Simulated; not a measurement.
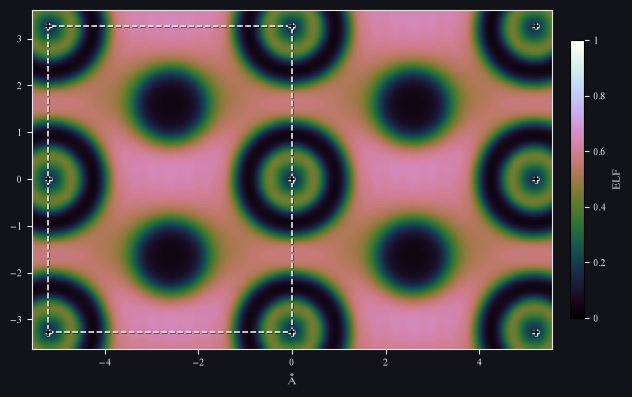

The ELF on a plane through atoms (crosses mark nuclei in the plane).

Theory: DFT PBEsol, scalar-relativistic, plane waves, PAW.

Candidates:
A. Mg, a = 3.45 Å, b = 5.56 Å, c = 5.21 Å, α = 90.00°, β = 90.00°, γ = 90.00°. Space group Cmcm; changed on purpose from its base cell (strain +0.0750 x Voigt [1, 0, 0, 0, 0, 0], atoms carried along); computed pressure about −3 GPa in this cell.
B. MgPd, a = 3.16 Å, b = 3.16 Å, c = 3.16 Å, α = 90.00°, β = 90.00°, γ = 90.00°. Space group Pm-3m.

Question: Which system is this?

Answer: Candidate A: Mg on the (110) plane of the conventional cell, which holds Mg. Mg–Mg (3.27 Å): the ELF reaches about 0.55 near the midpoint.

Of two timed runs behind this (PBEsol single point), the shorter needed 6.7 s of wall time and the longer 16 s, on one thread of Arm Neoverse V1 or Arm Neoverse V2. Shared hosts; development build.
